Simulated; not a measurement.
# Calculations on BePd

### Relaxation

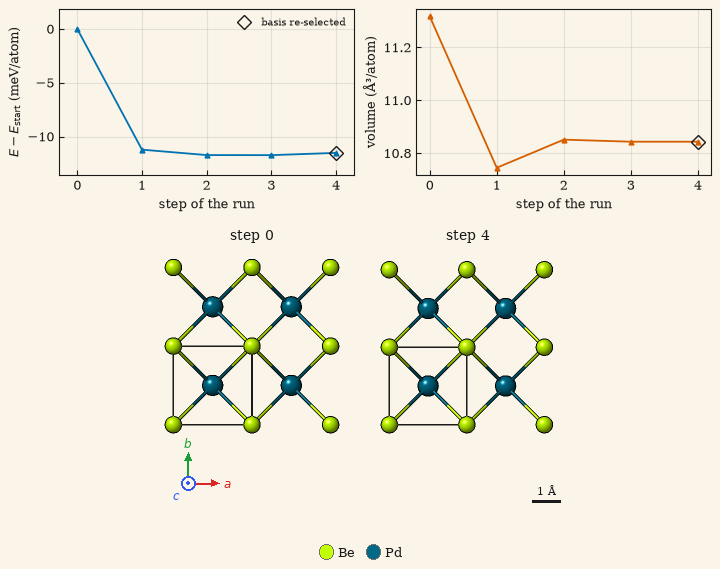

First and last geometry of a relaxation of a crystal of BePd (set up in Pm-3m), with the history of the run. A ball-and-stick model of the cell of the calculation, repeated 2 × 2 × 1 with one cell outlined, seen along the c axis.

Case: relaxed again under DFT PBE+D3(BJ), scalar-relativistic, plane waves, PAW.

The calculation used DFT PBE+D3(BJ), scalar-relativistic, plane waves, PAW.

The input:
```yaml
crystal:
  lattice:
    - [2.8287553142, 0.0, 0.0]
    - [0.0, 2.8287553142, 0.0]
    - [0.0, 0.0, 2.8287553142]
  atoms:
    - { symbol: Be, position: [0.0, 0.0, 0.0] }
    - { symbol: Pd, position: [0.5, 0.5, 0.5] }
basis:
  ecutwfc: 420
kpoints:
  mp_grid: { grid: [14, 14, 14] }
hamiltonian:
  xc: pbe
  dispersion: d3bj
scf:
  occupations: { method: gaussian, width: 0.1 }
output:
  forces: true
  stress: true
  eigenvalues: true
relax:
  adjacent_minimum: "off"
  f_tol: 0.005
  max_steps: 50
  cell: { stress_tol: 0.05 }
```

**What do the curves and the structures tell?**

It converged. The atoms keep their places relative to the cell (all moves are under 0.005 Å). The drawn cell changes as follows: a = b = c 2.829 → 2.789 Å (−1.4 %); the volume changes by −4.2 %. Among the contacts that change: Be1–Pd2 2.450 → 2.415 Å. The space group stays Pm-3m (No. 221). After 3 accepted moves (4 points after the start) the energy has fallen by 11.5 meV per atom. All forces vanish by symmetry, so only the cell relaxes. Pressure: −7.49 GPa at the start and 0.01 GPa at the end. At 1 point the geometry stayed and the basis and grid were re-selected for the new cell (energy shift of 0.2 meV per atom at most each time). The run took roughly 6 core-seconds on a shared host.

```tsv
step	E − E(0), meV/atom	pressure, GPa	volume, Å³/atom	note
0	0.00	-7.49	11.318	
1	-11.22	1.80	10.745	
2	-11.72	-0.14	10.851	
3	-11.73	0.00	10.844	
4	-11.52	0.01	10.844	same geometry, new basis
```

### Relaxation

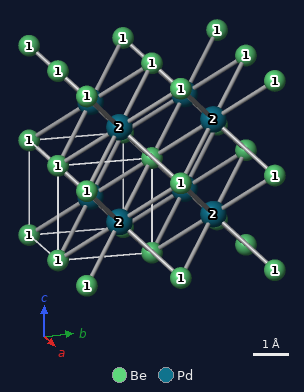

A crystal of BePd (set up in Pm-3m), before the relaxation. The picture is a ball-and-stick view of the cell of the calculation, repeated 2 × 2 × 2 with one cell outlined, seen slightly off an axis.

Case: relaxed again under DFT PBEsol, scalar-relativistic, plane waves, PAW.

Method: DFT PBEsol, scalar-relativistic, plane waves, PAW.

Input
```yaml
crystal:
  lattice:
    - [2.8287553142, 0.0, 0.0]
    - [0.0, 2.8287553142, 0.0]
    - [0.0, 0.0, 2.8287553142]
  atoms:
    - { symbol: Be, position: [0.0, 0.0, 0.0] }
    - { symbol: Pd, position: [0.5, 0.5, 0.5] }
basis:
  ecutwfc: 420
kpoints:
  mp_grid: { grid: [14, 14, 14] }
hamiltonian:
  xc: pbesol
scf:
  occupations: { method: gaussian, width: 0.1 }
output:
  forces: true
  stress: true
  eigenvalues: true
relax:
  adjacent_minimum: "off"
  f_tol: 0.005
  max_steps: 50
  cell: { stress_tol: 0.05 }
```

> Where does the relaxation end?

No atom moves by more than 0.005 Å relative to the cell. The drawn cell changes as follows: a = b = c 2.829 → 2.798 Å (−1.1 %); the volume changes by −3.3 %. Among the contacts that change: Be1–Pd2 2.450 → 2.423 Å. The space group stays Pm-3m (No. 221). The energy falls by 7.0 meV per atom in 3 accepted moves (4 points after the start). All forces vanish by symmetry, so only the cell relaxes. The pressure goes from −5.89 to 0.01 GPa. The SCF was repeated once at an unchanged geometry on a basis and grid sized afresh for the cell, which shifted the energy by 0.1 meV per atom at most. The run took of the order of 6 core-seconds on a shared host.

History of the run:

```json
{"step": "0", "E − E(0), meV/atom": "0.00", "pressure, GPa": "-5.89", "volume, Å³/atom": "11.318", "note": ""}
{"step": "1", "E − E(0), meV/atom": "-6.78", "pressure, GPa": "1.45", "volume, Å³/atom": "10.866", "note": ""}
{"step": "2", "E − E(0), meV/atom": "-7.12", "pressure, GPa": "-0.09", "volume, Å³/atom": "10.952", "note": ""}
{"step": "3", "E − E(0), meV/atom": "-7.13", "pressure, GPa": "0.00", "volume, Å³/atom": "10.947", "note": ""}
{"step": "4", "E − E(0), meV/atom": "-7.02", "pressure, GPa": "0.01", "volume, Å³/atom": "10.947", "note": "same geometry, new basis"}
```

The end point in the same view:

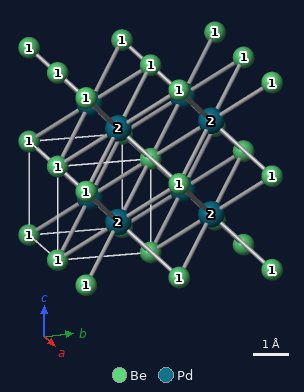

### A change

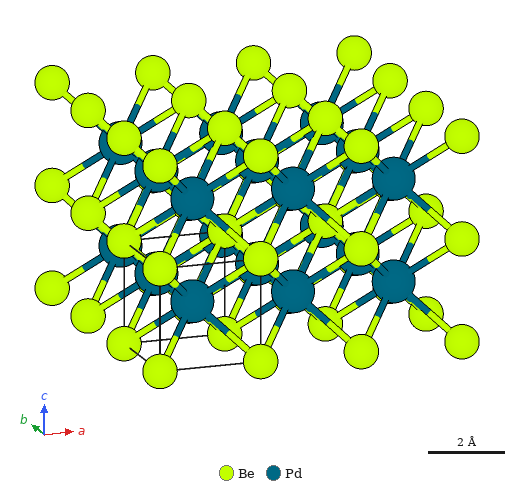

Reference structure: a crystal of BePd (set up in Pm-3m). Style: ball-and-stick. Shown: the cell of the calculation, repeated 3 × 3 × 2 with one cell outlined, slightly off an axis.

The calculation used DFT PBE, scalar-relativistic, plane waves, PAW. (plane-wave cutoff 420 eV; k-point mesh 14 × 14 × 14; occupations gaussian; smearing width 0.1 eV; no spin polarisation)

Now this is done to it. Equal strain along all axes, +3.0 %, is applied. Symmetry leaves the atoms no freedom, so this is a single point.

Input
```yaml
crystal:
  lattice:
    - [2.9136179737, 0.0, 0.0]
    - [0.0, 2.9136179737, 0.0]
    - [0.0, 0.0, 2.9136179737]
  atoms:
    - { symbol: Be, position: [0.0, 0.0, 0.0] }
    - { symbol: Pd, position: [0.5, 0.5, 0.5] }
basis:
  ecutwfc: 420
kpoints:
  mp_grid: { grid: [14, 14, 14] }
hamiltonian:
  xc: pbe
scf:
  occupations: { method: gaussian, width: 0.1 }
output:
  forces: true
  stress: true
  eigenvalues: true
```

Launched with:
```bash
dft run input.yaml --threads 1 --pin off --max-ram 1331MiB --backend cpu --events-out ev --progress --plain --runs-dir out
```

What does the calculation give for the changed structure?

Some distances before and after: Be–Pd 2.450 → 2.523 Å. The space group stays Pm-3m (No. 221). The energy rises by 44.8 meV per atom. The pressure goes from 0.0 to −12.6 GPa. All forces vanish by symmetry.

The changed structure in the same view:

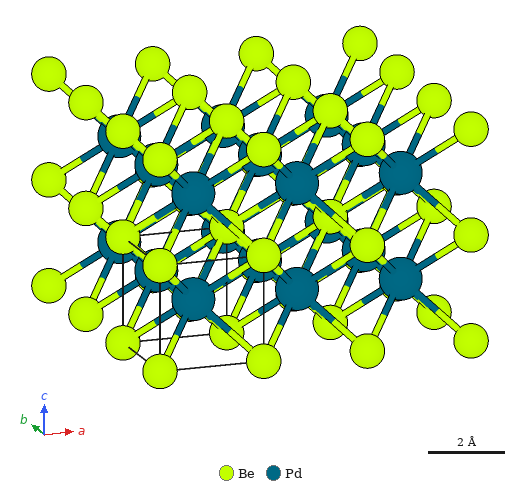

### Series

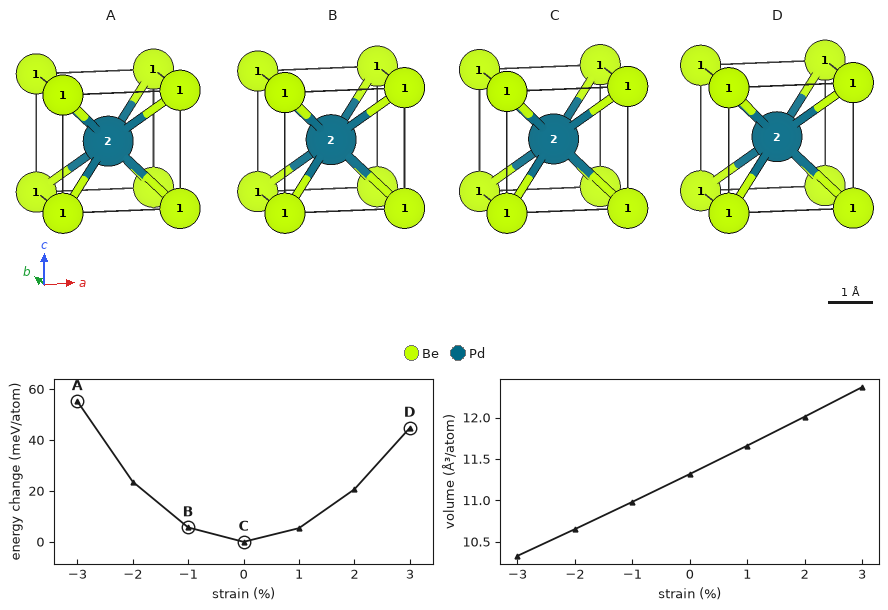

Members of a series of calculations on solid BePd (set up in Pm-3m), marked on the first curve. Style: ball-and-stick. Shown: the cell of the calculation, slightly off an axis.

Theory: DFT PBE, scalar-relativistic, plane waves, PAW. Set-up: plane-wave cutoff 420 eV; k-point mesh 14 × 14 × 14; occupations gaussian; smearing width 0.1 eV; no spin polarisation.

Question: Describe the series.

Answer: Equal strain along all axes, cell held, atoms relaxed. A (strain −3.0 %): energy change 55.2 meV/atom, volume 10.33 Å³ per atom. B (strain −1.0 %): energy change 5.7 meV/atom, volume 10.98 Å³ per atom. C (strain 0.0 %): energy change 0.0 meV/atom, volume 11.32 Å³ per atom. D (strain 3.0 %): energy change 44.8 meV/atom, volume 12.37 Å³ per atom. The rest compares A with D. The volume changes by +19.7 %, with a = b = c 2.744 → 2.914 Å (+6.2 %). Near-neighbour distances before and after: Be–Pd 2.376 → 2.523 Å.
